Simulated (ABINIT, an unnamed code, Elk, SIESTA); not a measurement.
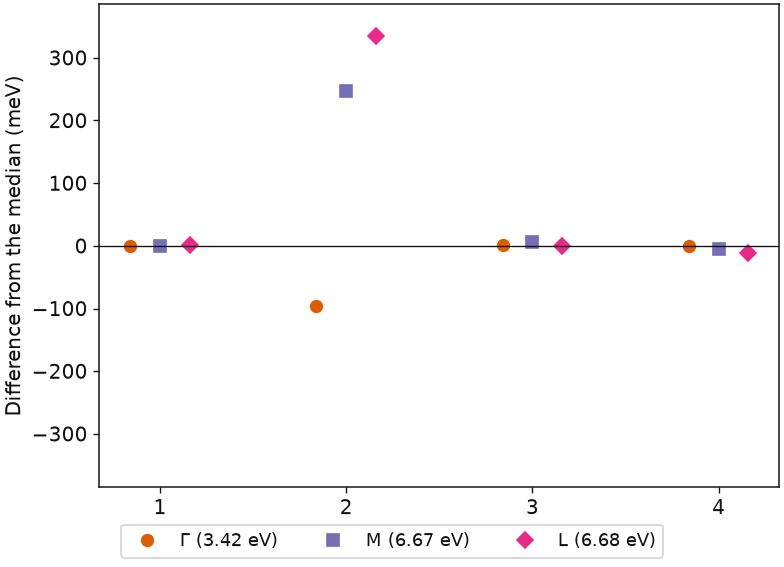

Direct gap at each named k point, for MgO, space group P-6m2 (No. 187), 2 atoms in the cell; a = 2.938 Å, c = 2.680 Å (hexagonal axes). Four programs ran PBE (no spin polarisation, no spin-orbit coupling) on the same cell and 10×10×10 k mesh. The plot shows each result less the median of the plane-wave and all-electron runs, which the legend gives. The smallest gap over all k points computed is less than these values: 3.03 eV in the unnamed code, from the valence top at a point off the named ones to the conduction bottom at Γ.

The programs are ABINIT, the unnamed code, Elk and SIESTA. Which number lies farthest out, and which program is it likely to be?

Answer. Number 2, off by +335 meV at L; it is SIESTA (local basis). The numbers: 1 the unnamed code; 2 SIESTA; 3 Elk; 4 ABINIT.

The plane-wave and all-electron programs (unnamed code, ABINIT and Elk) agree within 12 meV at these points. SIESTA departs by up to +335 meV (at L).

```
program          kind  valence electrons  Γ (eV)  M (eV)  L (eV)
 unnamed  plane waves                 16   3.418   6.666   6.677
 SIESTA   local basis                 16   3.322   6.913   7.011
    Elk  all-electron                  –   3.420   6.672   6.676
 ABINIT   plane waves                 16   3.417   6.661   6.665
```

Settings. Unnamed-code PAW, 420 eV cutoff, Fermi-Dirac smearing of 0.05 eV (unnamed code). PseudoDojo 0.4 standard (PBE files), DZP (energy shift 0.002 Ry) basis, Fermi-Dirac smearing of 0.05 eV (SIESTA 5.4.2). all-electron APW+lo, Fermi-Dirac smearing of 0.05 eV (Elk 11.2.3 (patched build)). unnamed-code NC PBE, 1252 eV cutoff, Fermi-Dirac smearing of 0.05 eV (ABINIT 10.8.3 (patched build)).

LDA, GGA and most meta-GGA functionals understate gaps. The usual form of MgO is rocksalt. SIESTA: the basis of atomic orbitals isn't converged, which shifts gaps and empty levels.

Wall-clock with 2 atoms in the input: PBE single point in the unnamed code, 1.8 s on 2 threads, on Arm Neoverse N1 or Arm Neoverse V1. Time covers all that its run computed. The hosts were shared, so times are rough. The unnamed code was a development build.
